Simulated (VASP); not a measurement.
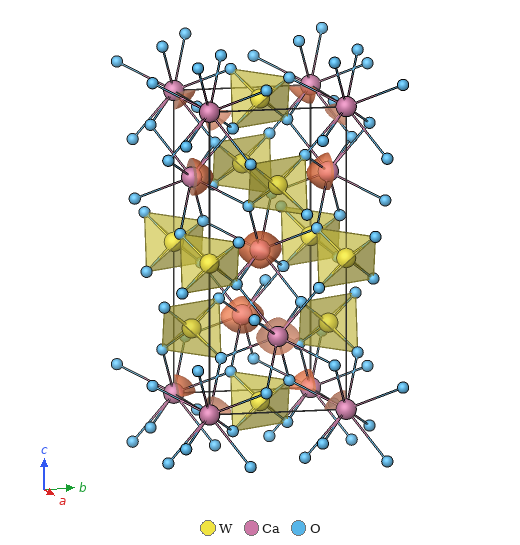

Bond-valence mismatch map for Ca2+ in CaWO₄ (I4_1/a, No. 88): the orange surface encloses the points where |V − 2| < 1 v.u. (1×1×1 cells, view slightly off an axis). Pale faces close the region where the drawn box cuts it.

At each point the valence sum V of a Ca2+ ion is computed from the anions within 5 Å (s = exp((R0 − d)/b), R0 fitted to published crystal structures with b = 0.37 Å; R0: Ca2+–O 1.950 Å). Points too close to the other cations are excluded (2.5 Å from W). The other Ca2+ ions are ignored. This is an empirical screen for pathways, not an energy calculation.

Origin of the cell: an entry of the Crystallography Open Database, as set up for an electronic-structure calculation.

```cif
data_structure
_symmetry_space_group_name_H-M 'I4_1/a:1'
_symmetry_Int_Tables_number 88
_cell_length_a 5.2448
_cell_length_b 5.2448
_cell_length_c 11.3813
_cell_angle_alpha 90.000
_cell_angle_beta 90.000
_cell_angle_gamma 90.000
_cell_volume 313.08
loop_
_atom_site_label
_atom_site_type_symbol
_atom_site_symmetry_multiplicity
_atom_site_Wyckoff_symbol
_atom_site_fract_x
_atom_site_fract_y
_atom_site_fract_z
_atom_site_occupancy
W1 W 4 b 0.50000 0.50000 0.00000 1
Ca1 Ca 4 a 0.00000 0.00000 0.00000 1
O1 O 16 f 0.73865 0.15202 0.16636 1
```

### What pathways for Ca2+ does the map suggest at this level (counting the regions that come within 0.6 Å of a Ca site)?

No path at this level: the regions are isolated pockets that do not connect across cells.

### At which mismatch do paths open?

No path opens below 1.4 v.u. These are grid estimates, good to about 0.1 v.u.

### What is the valence sum at the Ca sites themselves?

2.00 v.u., against the formal 2.

Run time: the PBE single point behind this (12 atoms in its input) needed 8.6 min of wall time on one MPI rank of Intel Xeon 6975P-C (Granite Rapids). The command was `mpirun -np 1 vasp_std > vasp.out`. The host was shared with other jobs, which can slow a run.
